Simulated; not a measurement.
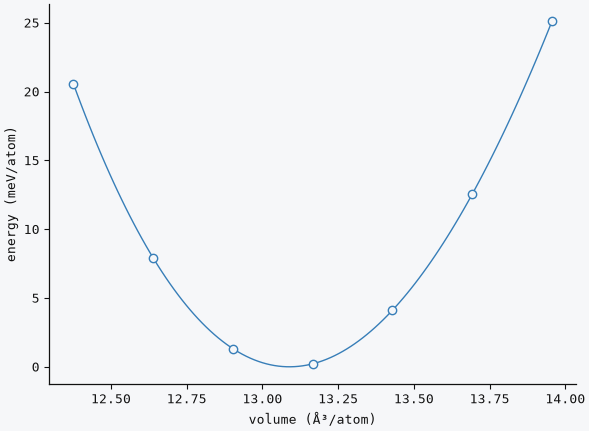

The plot gives the computed energy against volume.

Computed with an electronic-structure code: plane-wave DFT, collinear spins; energies at scaled volumes of the given cell, shape and fractions fixed, counted from the fit's minimum, third-order Birch-Murnaghan fit. Level: PBEsol, collinear spin.

For which of these solids was it computed?
A. LuNiC₂, Amm2 (No. 38)
B. EuZn₂P₂, P-3m1 (No. 164)
C. Si₂Ni, Fm-3m (No. 225)

C, Si₂Ni: energy from 0.22 meV/atom to 25.10 meV/atom, V0 13.09 Å³/atom, B0 155 GPa. The others give: EuZn₂P₂, energy from 0.08 meV/atom to 45.29 meV/atom, V0 18.9 Å³/atom, B0 79 GPa; LuNiC₂, energy from 0.57 meV/atom to 33.98 meV/atom, V0 11.23 Å³/atom, B0 210 GPa.

For EuZn₂P₂, limits of the calculation: the atomic fractions, and in a volume scan the shape, are frozen while scaling, which makes layered, chain and framework solids too stiff.

For LuNiC₂, limits of the calculation: the atomic fractions, and in a volume scan the shape, are frozen while scaling, which makes layered, chain and framework solids too stiff.

Cost: 3 timed runs behind this (PBEsol equation of state; inputs of 3 to 5 atoms) took 55 s to 3 min of wall time each, on 1 to 2 threads of AMD EPYC 7R13 (Zen 3) or Intel Xeon at 2.3 GHz. The hosts were shared, so the times are rough. The program was a development build.
